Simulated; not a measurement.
## A series of single points on W

System: W (Immm, 1 atom in the cell).
Method: DFT r2SCAN, scalar-relativistic, plane waves, PAW, no spin polarisation.

The 6 runs differ only in the geometry, by a strain of the cell at fixed fractional positions. Against run 4, the strain is εyy = −0.01 η, εyz = η and εzz = −0.01 η. The structure derives from an entry of the Crystallography Open Database.

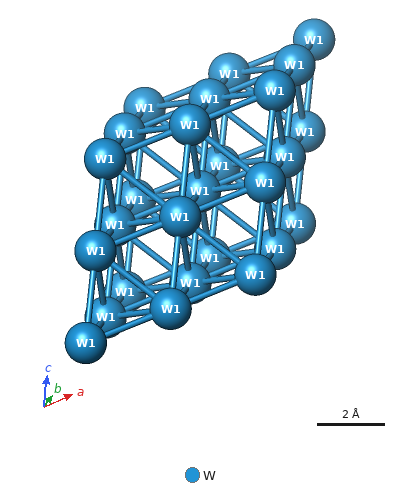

Figure 1. The structure of run 4 (ball-and-stick view of the reduced cell, repeated 2 × 2 × 2, seen slightly off an axis; atoms are numbered from 1 in the order of the input). An atom can appear more than once, as a periodic image.

**Input of run 4**
```yaml
crystal:
  lattice:
    - [0.0, 2.0528375, 2.0528375]
    - [2.03, 0.0228375, 2.03]
    - [2.03, 2.03, 0.0228375]
  atoms:
    - { symbol: W, position: [0.0, 0.0, 0.0] }
basis:
  ecutwfc: 500
kpoints:
  mp_grid: { grid: [20, 20, 20] }
hamiltonian:
  xc: r2scan
scf:
  occupations: { method: gaussian, width: 0.15 }
output:
  forces: true
  stress: true
  eigenvalues: true
```

Command:
```bash
dft run input.yaml --threads 1 --pin off --max-ram 2560MiB --backend cpu --events-out ev --progress --plain --runs-dir out
```

Lattice vectors (Å) and fractional positions of run 4:
```
   0.000000    2.052837    2.052837
   2.030000    0.022838    2.030000
   2.030000    2.030000    0.022838
W   0.000000  0.000000  0.000000
```

Run 5 differs from it as follows:
```diff
-    - [0.0, 2.0528375, 2.0528375]
-    - [2.03, 0.0228375, 2.03]
-    - [2.03, 2.03, 0.0228375]
+    - [0.0, 2.0680625, 2.0680625]
+    - [2.03, 0.0380625, 2.03]
+    - [2.03, 2.03, 0.0380625]
```

**Results, with one run withheld**

```csv
run,strain parameter η (%),"free energy per atom, from the lowest run given (meV)",pressure (GPa)
1,−4.1255,0.00,−8.03
2,−2.6253,19.27,−8.62
3,−0.7501,28.20,−8.82
4,0.0000,23.12,−8.72
5,0.7501,?,?
6,1.1251,10.14,−8.35
```

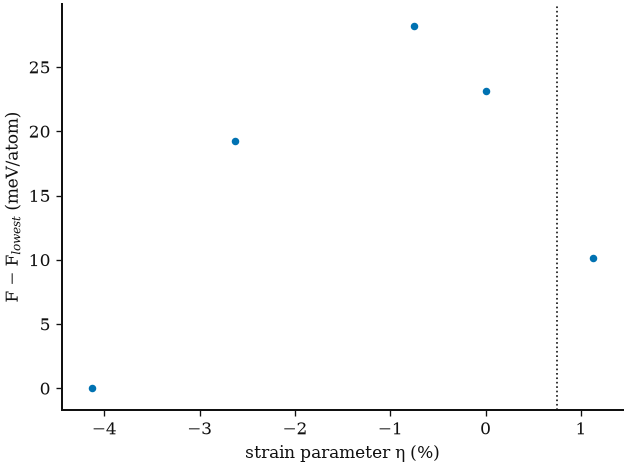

Figure 2. Free energy per atom of the runs given; the dotted line marks run 5.

What should run 5 give?

A cubic polynomial in the coordinate, fitted to the 5 runs given, misses them by at most 0.79 meV per atom. With x = η + 1.2752, it reads F = 27.438 + 1.737 x − 3.3076 x² − 0.18657 x³ (meV per atom). At run 5 it gives 15.84 meV per atom, and the run itself gives 14.88. The fit has no minimum inside this range. The miss comes from the order of the polynomial or from scatter in that run; these data can't tell which.

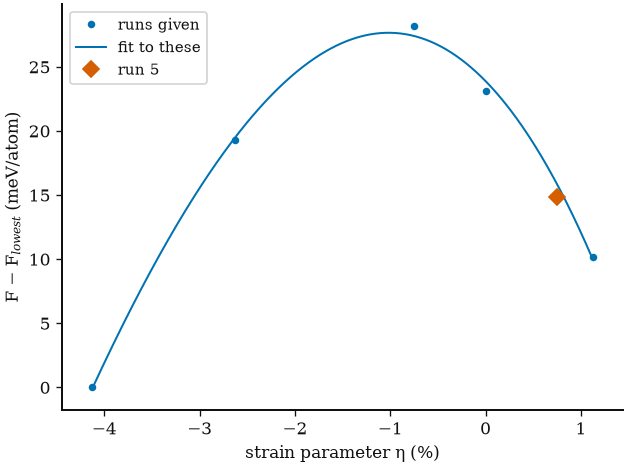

Figure 3. The fit and the withheld run.

**Output, shortened to warnings, some set-up lines, iterations and results (run 5)**
```
Basis set: ecut = 500 eV, 419 PW (Γ), exchange–correlation on 96×96×96 points (64 copies of the dense FFT grid, shifted against one another)
Symmetry: 8 space group operations
k-points: 1166 of 8000
Initial density: superposition of atomic densities (neutral atoms: chi_scale 0, normalization atom), corrected by the library's trained network
[...]
SCF iter   1: F=—  HF=-10396.732246 eV  |F-HF|=—  |Δ(HF+E_count)|=         —  Δρ=7.16e-3  dr2=3.37e-3  dr2_τ=4.01e-2  ethr=1.77e-3  ⟨swp⟩=5.0  Hψ=73140  notcnv=0
SCF iter   2: F=—  HF=-10396.744068 eV  |F-HF|=—  |Δ(HF+E_count)|=   1.18e-2  Δρ=4.70e-3  dr2=1.29e-3  dr2_τ=1.42e-4  ethr=2.41e-5  ⟨swp⟩=2.5  Hψ=27270  notcnv=0
SCF iter   3: F=—  HF=-10396.744759 eV  |F-HF|=—  |Δ(HF+E_count)|=   6.91e-4  Δρ=5.10e-4  dr2=3.07e-5  dr2_τ=7.57e-6  ethr=9.23e-6  ⟨swp⟩=2.4  Hψ=18189  notcnv=0
SCF iter   4: F=—  HF=-10396.744758 eV  |F-HF|=—  |Δ(HF+E_count)|=   1.14e-6  Δρ=2.50e-4  dr2=2.97e-6  dr2_τ=1.60e-6  ethr=2.20e-7  ⟨swp⟩=2.3  Hψ=18880  notcnv=0
SCF iter   5: F=—  HF=-10396.744760 eV  |F-HF|=—  |Δ(HF+E_count)|=   1.91e-6  Δρ=8.13e-5  dr2=3.79e-7  dr2_τ=3.28e-7  ethr=2.12e-8  ⟨swp⟩=2.0  Hψ=20047  notcnv=0
SCF iter   6: F=-10396.744760 eV  HF=-10396.744760 eV  |F-HF|=1.36e-8  |Δ(HF+E_count)|=   1.92e-7  Δρ=2.11e-5  dr2=2.46e-8  dr2_τ=4.70e-9  ethr=7.14e-10  ⟨swp⟩=6.1  Hψ=61335  …
SCF 1 converged in 6 iterations: F = -10396.744760 eV  dr2 = 2.46e-8
SCF converged after 6 iterations
Free energy (F): -10396.744760 eV
Harris-Foulkes:  -10396.744760 eV  (|F-HF|=1.36e-8)
Internal energy: -10396.732814 eV  (E = F + TS)
E sigma→0 (E₀):  -10396.738787 eV
Entropy (-TS):   -0.011946 eV (-11.946 meV/atom)
Fermi energy:    20.725970 eV
--- Per-component energies (eV) ---
  E_band       = -112.965513
  E_kinetic    = 448.703627
  E_local      = -638.134376  (includes V_loc(G=0)·N_el)
  E_nonlocal   = 1.236303
  E_hartree    = 226.762620
  E_xc         = -248.157506
  E_vxc        = -258.695679  (∫ρ·V_xc dr)
  E_paw        = -8593.005186  (= ΣΔE_a)
  E_vpaw       = -132.991954  (= ΣTr[D̂ρ^β])
  E_aug_tail   = -0.000046  (compensation charges beyond the density's cutoff)
  E_vtau       = 13.391710  (kinetic-family band-sum trace: ∫τ·v_τ [+ j·A + Jᵃ·Aᵃ] dr)
  E_ewald      = -1593.550301
  E_core_change = -0.587949  (= ΣΔE_core)
  E_smearing   = -0.011946  (= −TS)
  E_closure    = -0.000000  (closes the sum)
  Σ components = -10396.744760   (vs F -10396.744760, Δ=0.00e0)
--- Forces (eV/Å), atoms counted from 1 ---
  atom   1  W     -0.00000000     0.00000000    -0.00000000
  max |Σ_I F_I| component: 7.40e-32 eV/Å
--- Stress (GPa, compression-positive) ---
       -7.819344       0.000000       0.000000
        0.000000      -8.834280       5.697207
        0.000000       5.697207      -8.834280
  P = ⅓ Tr σ = -8.4960 GPa (-84.960 kbar)
```

Notes: Spin–orbit coupling is left out, which matters for W.

Timing: 6 timed runs behind this (r2SCAN single point) needed 12 to 17 s of wall time each (median 13 s), on one thread of Intel Xeon 6975P-C (Granite Rapids). The hosts were shared, and the program was a development build.
